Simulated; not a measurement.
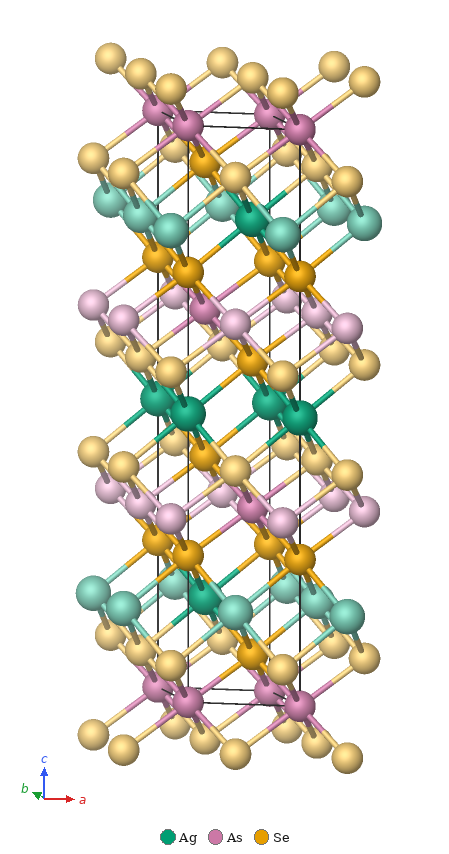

Ball-and-stick drawing of the structure, looking slightly off an axis. The parallelepiped is the conventional unit cell. Every bond is drawn to its end, so some atoms lie outside the box, in fainter colours.

AgAsSe₂, α-NaFeO₂ type, space group R-3m (No. 166), a = 3.895 Å, b = 3.895 Å, c = 19.589 Å, α = 90.00°, β = 90.00°, γ = 120.00°. Provenance: a structure as deposited in the Crystallography Open Database. Earlier steps of the study may have refined or changed the cell and positions. It went into a calculation with the program.

This one geometry was computed with an electronic-structure code (DFT, plane waves, PAW) at four levels of theory: r2SCAN, PBE, PBE with spin-orbit coupling and LDA. It was relaxed beforehand with r2SCAN.

### Which level gives the highest pressure at this volume, and what does that say about its equilibrium volume?

Highest: PBE (1.3 GPa) and PBE with spin-orbit coupling (1.3 GPa), which points to the largest equilibrium volume. Lowest, with the smallest volume: LDA (-4.9 GPa). Levels within 0.5 GPa of each other can't be told apart.

### How does the band gap change with the level of theory?

PBE: a metal; PBE with spin-orbit coupling: a metal; LDA: a metal; r2SCAN: a gap of 0.11 eV, indirect.

### Collect the results in a table.

| level | cutoff (eV) | k-mesh of the run's cell | gap (eV) | pressure (GPa) |
| --- | --- | --- | --- | --- |
| r2SCAN | 500 | 8×8×8 | 0.11 | 0.0 |
| PBE | 420 | 8×8×8 | metal | 1.3 |
| PBE with spin-orbit coupling | 420 | 8×8×8 | metal | 1.3 |
| LDA | 420 | 8×8×8 | metal | -4.9 |

Gaps are taken on the k-mesh or band path of each run.

Cost: 4 timed runs behind this (inputs of 4 atoms) needed 14 to 97 s of wall time each, on 2 threads (processor not recorded). Among them: LDA single point, 14 s; PBE band structure, 18 s; r2SCAN single point, 36 s. Launch command: `dft run input.yaml --threads 2 --pin off --max-ram 2211MiB --backend cpu --events-out ev --progress --plain --runs-dir out`. The times give a sense of scale, and aren't a controlled comparison. The program was a development build.
